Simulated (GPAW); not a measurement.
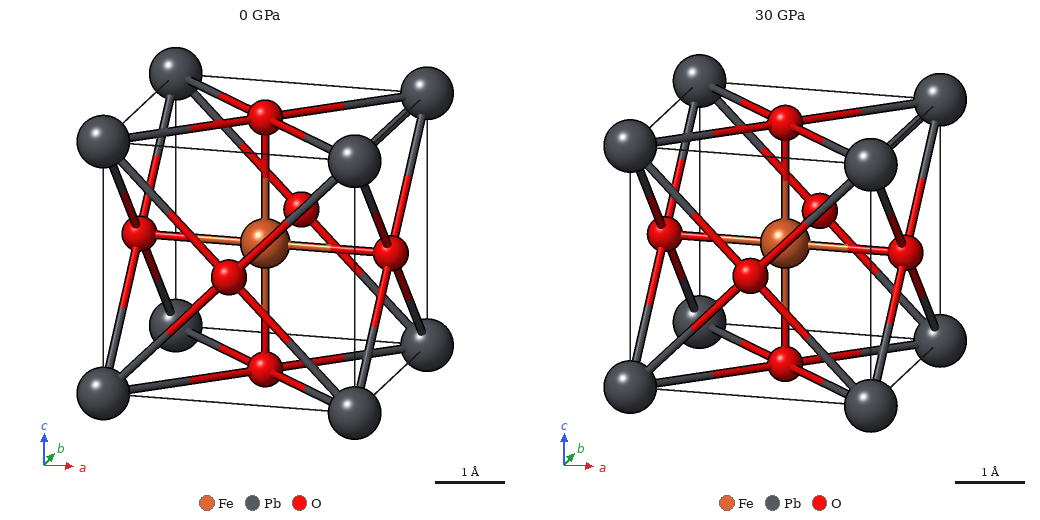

FePbO₃, cubic perovskite, space group Pm-3m (No. 221), relaxed (cell and atoms) under a series of hydrostatic pressures; the conventional cell is drawn at the lowest and the highest, to one scale (sticks follow a distance rule). The start was a structure listed in the Materials Project. Other forms of this composition are known.

Alike in all runs: GPAW 26.7.0; functional PBEsol; potentials PAW data sets generated in the run's folder for this functional; cutoff 800 eV; k mesh 5 × 5 × 5 on the run's cell of 5 atoms; occupations fermi-dirac, width 0.05 eV; collinear spin, ferromagnetic start; no spin-orbit coupling.

| pressure (GPa) | volume (Å³/atom) | a (Å) | moment (μB/atom) |
| --- | --- | --- | --- |
| 0.0 | 11.154 | 3.821 | 0.61 |
| 2.0 | ? | ? | ? |
| 5.1 | 10.849 | 3.785 | 0.60 |
| 10.0 | 10.598 | 3.756 | 0.58 |
| 20.0 | 10.158 | 3.703 | 0.54 |
| 30.0 | 9.786 | 3.658 | 0.50 |

### Fit a third-order Birch-Murnaghan equation to the rows given and use it to fill in the volume that is left out.

The fit gives V0 = 11.15 Å³/atom, B0 = 177 GPa and B0′ = 3.9, which puts the volume at 2.0 GPa at 11.03 Å³/atom. The run gave volume 11.031 Å³/atom; a 3.807 Å; moment 0.61 μB/atom.

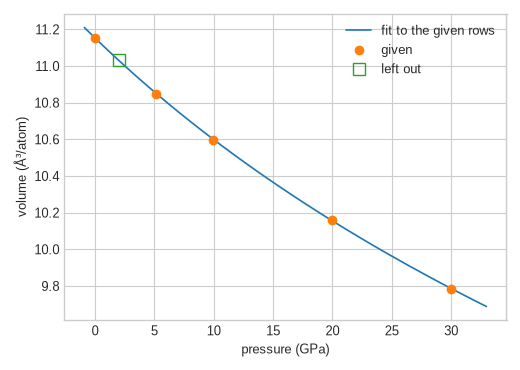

Volume against pressure, with the fit. The structure was kept in its own symmetry, so a change to another phase within this range wouldn't be seen.

Caveat: each step starts from the last one's moments, so a moment once lost doesn't come back; later steps reuse the first step's grids; a cell with one magnetic atom can't hold antiferromagnetic order, which such compounds often take; spin-orbit coupling is left out, which matters for Pb, in volumes and forces too.

Timing: 6 timed runs behind this (PBEsol cell relaxation; inputs of 5 atoms) took 3.5 to 5.1 min of wall time each (median 4.1 min), on one thread of Arm Neoverse V1. The hosts were shared with other jobs, which can slow a run.
